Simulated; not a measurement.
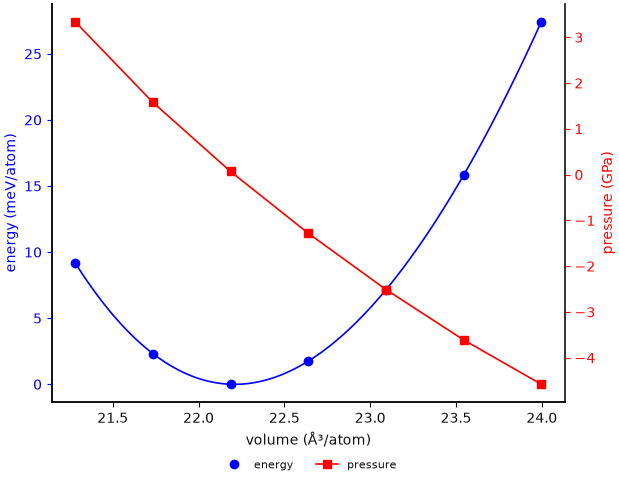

The plot gives the computed energy and pressure against volume for Ge, space group Fd-3m (No. 227).

Cell as given: a = 4.001 Å, b = 4.001 Å, c = 4.001 Å, α = 60.00°, β = 60.00°, γ = 60.00°; 2 atoms.

How it was computed, with an electronic-structure code: plane-wave DFT, no spin polarisation; energies at scaled volumes of the given cell, shape and fractions fixed, counted from the fit's minimum, third-order Birch-Murnaghan fit. Level: LDA.

```json
{"setting": "k mesh", "value": "8×8×8"}
{"setting": "occupations", "value": "Fermi–Dirac"}
{"setting": "smearing width", "value": "0.05 eV"}
{"setting": "potentials", "value": "built-in PAW"}
{"setting": "wave cutoff", "value": "420 eV"}
{"setting": "density cutoff", "value": "1680 eV"}
```

Tabulate the plotted points.

| volume (Å³/atom) | energy (meV/atom) | pressure (GPa) |
| --- | --- | --- |
| 21.28 | 9.21 | 3.34 |
| 21.73 | 2.32 | 1.58 |
| 22.19 | 0.03 | 0.07 |
| 22.64 | 1.75 | −1.28 |
| 23.09 | 7.13 | −2.51 |
| 23.54 | 15.82 | −3.61 |
| 24.00 | 27.41 | −4.58 |

Time and hardware: the LDA equation of state behind this (2 atoms in its input) took 6.4 s (wall time) on 2 threads of Arm Neoverse V1. The host was shared, so the time is rough. The program was a development build.
